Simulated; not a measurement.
System: Ta2O5.

```xyz
7
Lattice="3.8816 0.0000 -0.0215 0.0000 3.8989 0.0000 -1.8745 0.0000 6.6126" Properties=species:S:1:pos:R:3 pbc="T T T"
Ta    0.9822    0.0000    1.3770
Ta    1.0249    0.0000    5.2141
O     1.0035    0.0000    3.2956
O     2.9151    0.0000    0.8439
O    -0.9080    0.0000    5.7472
O     0.9696    1.9495    1.3425
O     1.0375    1.9495    5.2487
```

Space group P2/m; a cell that goes back to a database of computed crystals (as listed there, or changed since), not necessarily the ambient phase.

The calculation used Kohn-Sham DFT of a periodic cell, revPBE, built-in PAW.

Q: Predict the valence pseudo-density and electron localisation function between the atoms.

A: Ta–O (1.92 Å): ρ is about 1.1 e/Å³ halfway; the ELF peaks at about 0.80 in the valence shell of O, 0.6 Å from its nucleus, and drops to about 0.25 between the two atoms (no shared electron pair shows on this line).
Ta–O (2.01 Å): the density is about 0.85 e/Å³ at the midpoint; the ELF peaks at about 0.85 in the valence shell of O, 0.6 Å from its nucleus, and drops to about 0.20 between the two atoms: no localised pair shows between them.

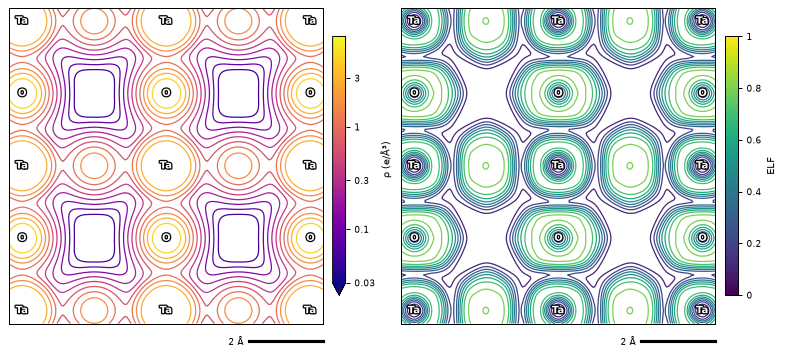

Computed valence pseudo-density and electron localisation function on the (001) plane of the conventional cell, in this order. Atoms just off the plane (O, 0.5 Å away) can leave unmarked features too.

Core electrons are frozen (PAW), and the valence fields are smoothed inside the atomic spheres.

Cost: a run of the revPBE cell relaxation behind this (7 atoms in its input) took 11 s on 4 threads of Arm Neoverse V2, with a peak memory of 0.44 GiB. The command was `dft run input.yaml --threads 4 --pin off --max-ram 11264MiB --backend cpu --events-out ev --progress --plain --runs-dir out`. The host was shared with other jobs. The program was a development build.
